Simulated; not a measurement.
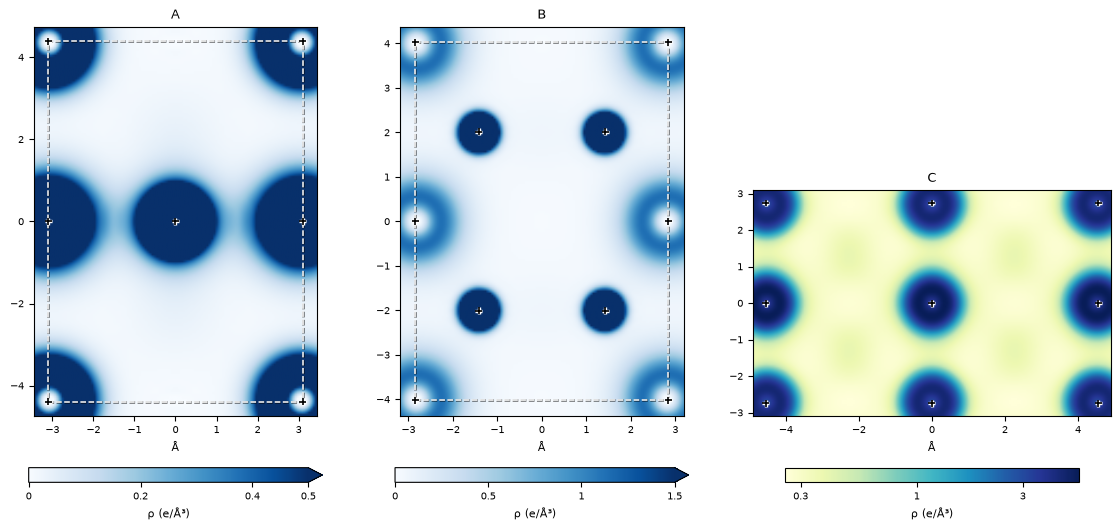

The valence pseudo-density of 3 systems, each on a plane through atoms (crosses mark nuclei in the plane).

Theory: Kohn-Sham DFT of a periodic cell, HSE06, built-in PAW.

System 1: CsSnI3, the (101̄) plane of the conventional cell. Space group Pm-3m.

```
CELL_PARAMETERS angstrom
6.20570 0.00000 0.00000
0.00000 6.20570 0.00000
0.00000 0.00000 6.20570
ATOMIC_POSITIONS crystal
Cs 0.00000 0.00000 0.00000
I 0.50000 0.50000 0.00000
I 0.50000 0.00000 0.50000
I 0.00000 0.50000 0.50000
Sn 0.50000 0.50000 0.50000
```

System 2: Li2S, the (110) plane of the conventional cell. Space group Fm-3m.

```
S Li
1.0
     5.68900    0.00000    0.00000
     0.00000    5.68900    0.00000
     0.00000    0.00000    5.68900
S Li
4 8
Cartesian
  0.0000 0.0000 0.0000
  2.8445 2.8445 0.0000
  2.8445 0.0000 2.8445
  0.0000 2.8445 2.8445
  4.2668 1.4223 1.4223
  1.4223 4.2668 1.4223
  1.4223 1.4223 4.2668
  4.2668 4.2668 4.2668
  1.4223 1.4223 1.4223
  4.2668 4.2668 1.4223
  4.2668 1.4223 4.2668
  1.4223 4.2668 4.2668
```

System 3: TaW, the (101) plane of the conventional cell. Space group Cmmm; a cell that goes back to a database of computed crystals (as listed there, or changed since), not necessarily the ambient phase; computed pressure about 10 GPa in this cell.

```xyz
4
Lattice="3.1846 0.0000 0.0000 0.0000 4.5517 0.0000 0.0000 0.0000 4.4603" Properties=species:S:1:pos:R:3 pbc="T T T"
W     0.0000    2.2758    2.2301
W     1.5923    0.0000    2.2301
Ta    0.0000    0.0000    0.0000
Ta    1.5923    2.2758    0.0000
```

Match each panel to its system.

Answer. Panel A is system 1, CsSnI3: the plane holds Cs, I and Sn. Sn–I (3.10 Å): ρ is about 0.23 e/Å³ halfway. Panel B is system 2, Li2S: the plane holds S and Li. Li–S (2.46 Å): ρ is about 0.3 e/Å³ halfway. Panel C is system 3, TaW: the plane holds W and Ta. Ta–W (2.74 Å): the density is about 0.39 e/Å³ at the midpoint.

Wall-clock times: HSE06 single point (2 atoms), 17 s; HSE06 band structure (2 runs, 3 to 5 atoms), 56 s to 2 min each. They ran on one NVIDIA H100 GPU, with 2 threads of AMD EPYC 7R13 (Zen 3). This isn't a like-for-like benchmark. The hosts were shared, so the times are rough. The program was a development build.
